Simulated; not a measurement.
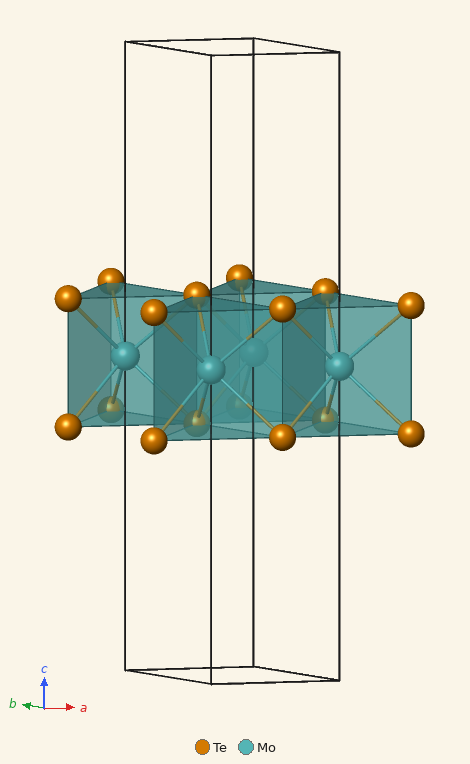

Polyhedral drawing of the structure, looking from the side at a slight tilt. The wireframe shows the simulation cell. A few atoms beyond the faces are included.

Te₂Mo, a = 3.61 Å, b = 3.61 Å, c = 17.52 Å, α = 90.00°, β = 90.00°, γ = 120.00°.

Results below were computed with DFT r2SCAN, scalar-relativistic, plane waves, PAW; the settings were a cutoff energy of 500 eV, a 12×12×2 sampling of the Brillouin zone, Gaussian smearing of 0.05 eV, no spin polarisation.

How large a gap does the method give, if there is one?

Answer. A semiconductor at this level, with a gap of 1.02 eV on the k-mesh (the true edges may lie between mesh points, so the gap can be somewhat smaller).

Origin of the cell: a structure listed in the Materials Project. The cell was then strained or its atoms displaced on purpose. It was run through an electronic-structure code as a DFT input.

Time and hardware: the r2SCAN single point behind this (3 atoms in its input) took 57 s (wall time) on one thread of Intel Xeon at 2.5 GHz (Skylake/Cascade Lake), with a peak memory of 0.85 GiB. The host was shared, so the time is rough. The program was a development build.
